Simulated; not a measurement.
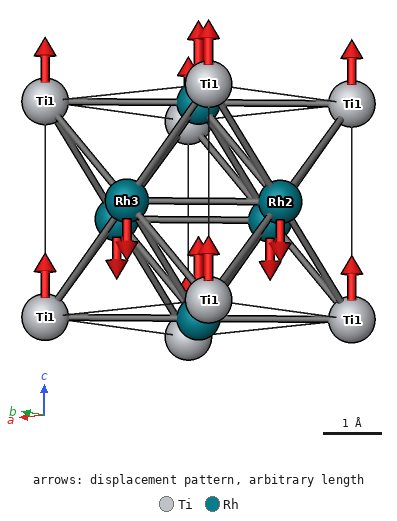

One vibrational mode of crystalline TiRh₃ at the zone centre. Displacements are drawn as red arrows; their common scale and sign are arbitrary. Style: ball-and-stick. Shown: the cell of the calculation, from a free direction.

Method: DFT LDA, scalar-relativistic, plane waves, PAW. (plane-wave cutoff 420 eV; k-point mesh 12 × 12 × 12; occupations fermi dirac; smearing width 0.15 eV; no spin polarisation)

The frequencies depend somewhat on the k-mesh and the smearing.

Q: What mode is this, and where does it lie in the spectrum?

A: This is the T₁u mode (triply degenerate; one member of the set is drawn) at 28.6 meV, the highest optical level, infrared-active by symmetry. All motion is along c; the kinetic energy is shared as Rh 89 %, Ti 11 %. In this calculation the crystal has no gap, so free carriers would screen its infrared response.

A run of the LDA phonon calculation behind this needed 4.8 min of wall time on one thread of Arm Neoverse V2, with a peak memory of 2.1 GiB. The host was shared with other jobs. The program was a development build.
